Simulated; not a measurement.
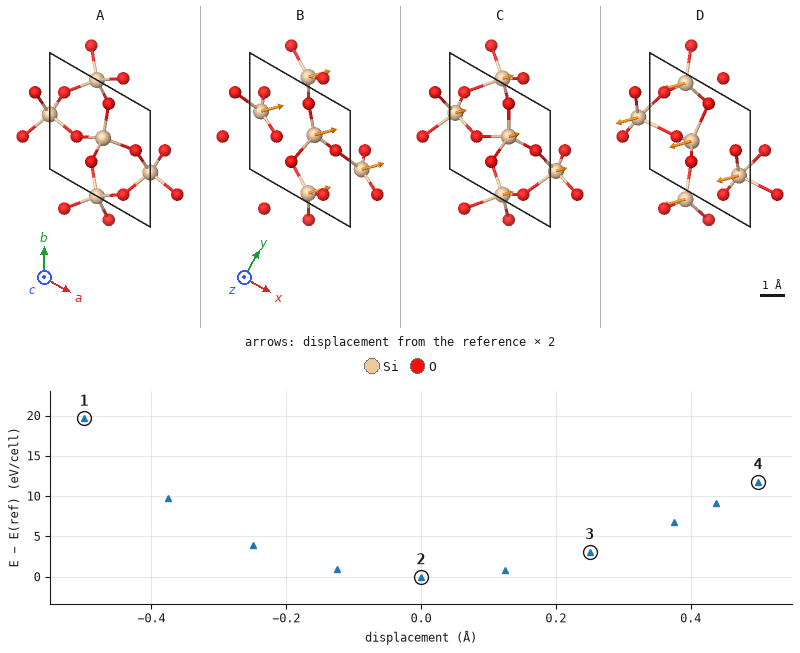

Energy scan for crystalline SiO2 (P3_121), in which the whole Si sublattice is shifted rigidly, along Cartesian [1 1 0], all else fixed. The frames are shuffled; the numbered points of the plot belong to them. A ball-and-stick model of the cell of the calculation, seen along the c axis. Orange arrows: displacements from the reference.

Method: DFT r2SCAN, scalar-relativistic, plane waves, PAW. Set-up: plane-wave cutoff 500 eV; k-point mesh 6 × 6 × 4; occupations gaussian; smearing width 0.05 eV; no spin polarisation. Energies (free energies at the smearing named) are counted from the relaxed crystal.

Q: Which frame belongs to which numbered point?

A: Point 1 is frame D (the displacement −0.50 Å, 19.67 eV/cell); 2 is frame A (the displacement 0.00 Å, 0.00 eV/cell); 3 is frame C (the displacement 0.25 Å, 3.11 eV/cell); 4 is frame B (the displacement 0.50 Å, 11.80 eV/cell). The lowest computed point lies at the displacement 0.00 Å (0.00 eV/cell). At the ends of the scan the energy is 19.67 eV/cell (−0.50 Å) and 11.80 eV/cell (0.50 Å). A fit over the points gives a curvature at zero of about 110 eV/Å² per cell. The well is lopsided: at ±0.5000 Å the energy is 1.7 times higher on the negative side. At the highest point the shortest interatomic distance is 1.17 Å, against 1.61 Å in the reference. The distortion takes the space group from P3_121 to P1.

Cost: 10 of the runs behind this (r2SCAN single point; inputs of 9 atoms) took 9.4 to 13 s of wall time each (median 12 s), on 2 threads of Intel Xeon 6975P-C (Granite Rapids) or virtual AMD Turin (Zen 5). Launch command: `dft run input.yaml --threads 2 --pin off --max-ram 5120MiB --backend cpu --events-out ev --progress --plain --runs-dir out`. The hosts were shared, and the program was a development build.
